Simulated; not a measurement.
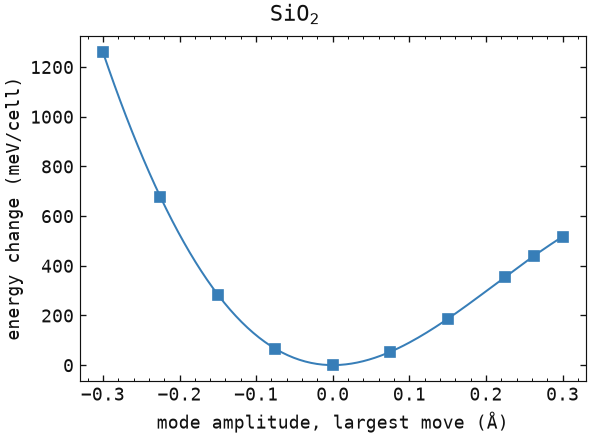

The plot gives the computed energy change against mode amplitude for SiO₂, space group I-42d (No. 122).

The given structure:
```
CELL_PARAMETERS angstrom
-2.51337 2.51337 3.68939
2.51337 -2.51337 3.68939
2.51337 2.51337 -3.68939
ATOMIC_POSITIONS crystal
Si 0.00000 0.00000 0.00000
Si 0.75000 0.25000 0.50000
O 0.96701 0.62500 0.84201
O 0.37500 0.21701 0.34201
O 0.78299 0.12500 0.15799
O 0.87500 0.03299 0.65799
```

Displacement pattern for amplitude 1 (x, y, z for each atom, in the order of the cell):
```tsv
atom	x	y	z
Si1	0.00	0.00	0.00
Si2	0.00	0.00	0.00
O3	0.00	-1.00	0.00
O4	-1.00	0.00	0.00
O5	0.00	1.00	0.00
O6	1.00	0.00	0.00
```

Method: a normal mode of the cell frozen into a crystal at growing amplitude, by plane-wave density functional theory with PAW datasets, free energies less that of the undisturbed cell, pressure positive in compression; scalar-relativistic. Level: PBE, no spin polarisation.

- wave cutoff: 420 eV
- k mesh: 6×6×6
- occupations: Gaussian
- smearing width: 0.05 eV
- k shift: (0, 0, 0) (mesh steps)
- start: relaxed

From this curve and the settings, what does the calculation give for the force along the mode, pressure and gap on the k mesh at the same points?

The force along the mode goes from 9.1 eV/Å at mode amplitude −0.3000 Å to −2.0 eV/Å at 0.3000 Å, not monotonically, with a low of −2.3 eV/Å at 0.2250 Å, and changes sign near 0.000 Å. The pressure rises from −19.5 GPa at mode amplitude −0.3000 Å to 16.4 GPa at 0.3000 Å, and changes sign near 0.000 Å. The gap on the k mesh stays open and runs from 4.726 eV at mode amplitude −0.3000 Å to 5.688 eV at 0.3000 Å, with its largest value, 5.794 eV, at 0.0750 Å.

```csv
"mode amplitude, largest move (Å)",force along the mode (eV/Å),pressure (GPa),gap on the k mesh (eV)
-0.3000,9.1,-19.5,4.726
-0.2250,6.5,-15.0,5.146
-0.1500,4.0,-10.2,5.402
-0.0750,1.8,-5.1,5.603
0.0000,0.0,0.0,5.734
0.0750,-1.3,4.9,5.794
0.1500,-2.1,9.5,5.792
0.2250,-2.3,13.4,5.748
0.2625,-2.2,15.0,5.718
0.3000,-2.0,16.4,5.688
```

Run times: 10 of the runs behind this (PBE single point; inputs of 6 atoms) took 2.5 to 4.7 s of wall time each (median 2.6 s), on 1 to 2 threads of Arm Neoverse V2. Launch command of the longest: `dft run input.yaml --threads 1 --pin off --max-ram 2560MiB --backend cpu --events-out ev --progress --plain --runs-dir out`. The hosts were shared, and the program was a development build.
